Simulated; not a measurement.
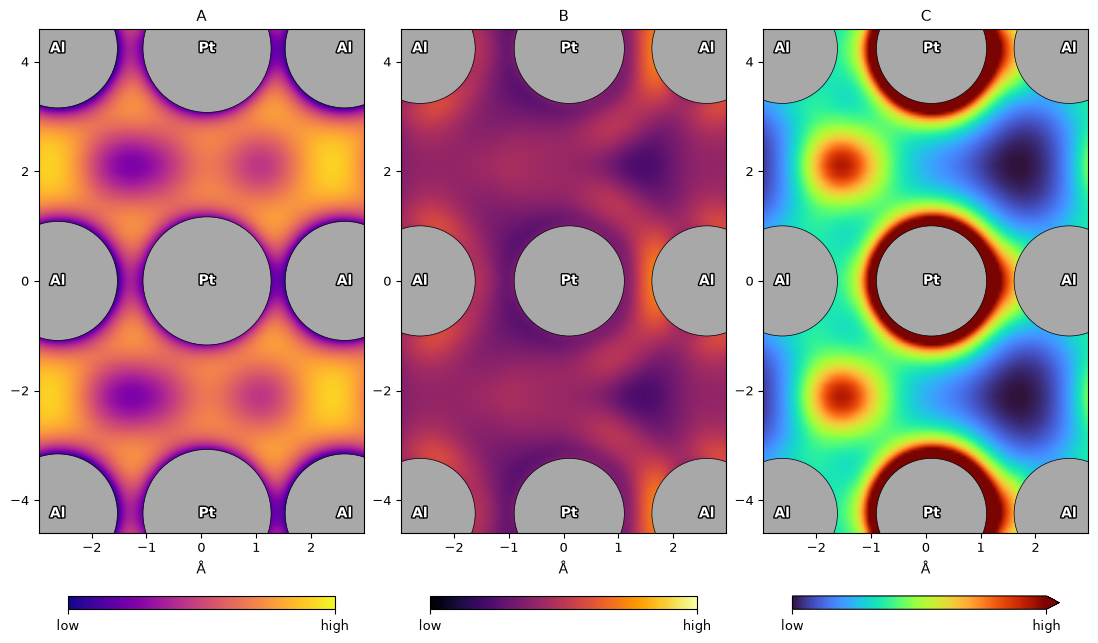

Al$_{3}$Pt$_{2}$: 3 fields on the (11̄0) plane of the conventional cell, with unlabelled colour scales. Grey discs cover the atomic cores.

Space group P-3m1; a structure from a database of computed crystals, not necessarily the ambient phase; computed without spin polarisation.

Method: DFT PBE, scalar-relativistic, plane waves, PAW.

Question: Match the panels to the quantities (electron localisation function, electrostatic potential energy of an electron and valence pseudo-density).

Answer: Panel A: electrostatic potential energy of an electron (low next to the atoms, rising into the space between them). Panel B: electron localisation function. Panel C: valence pseudo-density. From the grid: Al–Pt (2.51 Å): ρ at the midpoint is about 0.49 e/Å³; the ELF is about 0.50 at the midpoint. Al–Pt (2.72 Å): ρ at the midpoint is about 0.31 e/Å³; the ELF is about 0.35 at the midpoint: no localised pair shows between them.

The PBE cell relaxation behind this (5 atoms in its input) took 40 s on 4 threads of Arm Neoverse N1, with a peak memory of 0.55 GiB. The host was shared with other jobs. The program was a development build.
